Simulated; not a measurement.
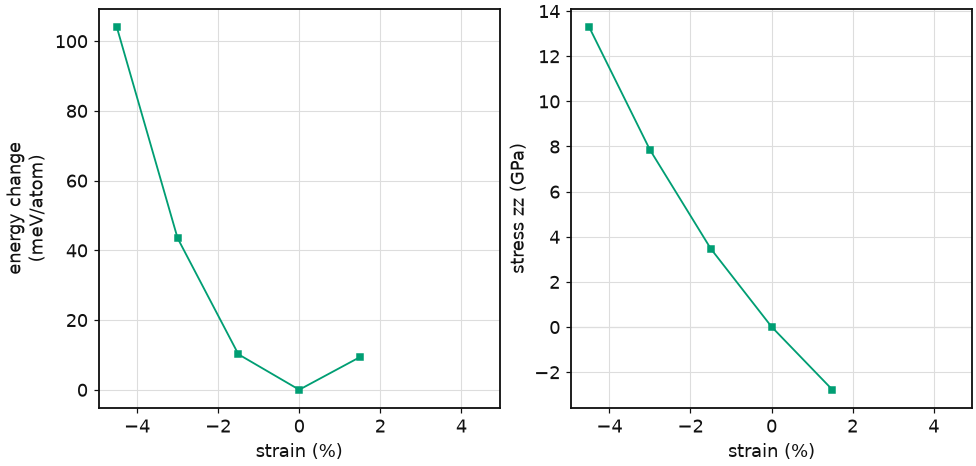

The plot gives the computed energy change and stress zz against strain for Ge, space group P6_3/mmc (No. 194).

Cell as given: a = 3.997 Å, b = 3.997 Å, c = 6.596 Å, α = 90.00°, β = 90.00°, γ = 120.00°; 4 atoms.

Method: energy, stress and cell of a relaxed crystal along a series of strains, atoms and what the cell freedom names relaxed within the symmetry; stress is positive in compression; plane waves with PAW datasets, Γ-centred k mesh; energies extrapolated to zero smearing. Level: PBEsol, no spin polarisation.

- wave cutoff: 420 eV
- k mesh: 18×18×8
- occupations: Gaussian
- smearing width: 0.1 eV
- strain kind: isotropic
- cell freedom: cell held, all vectors scaled

The points at strain 3.0 % and 4.5 % are left out of the plot. What values does the calculation give there?

```tsv
strain (%)	energy change (meV/atom)	stress zz (GPa)
3.0	35	-4.96
4.5	75	-6.66
```

Caveats: the gap is small or closes, and spin-orbit coupling could change it.

Time and hardware: 7 timed runs behind this (inputs of 4 atoms) took 22 to 67 s of wall time each (median 52 s), on one thread of Arm Neoverse V2 or Intel Xeon Platinum 8488C (Sapphire Rapids). The hosts were shared, and the program was a development build.
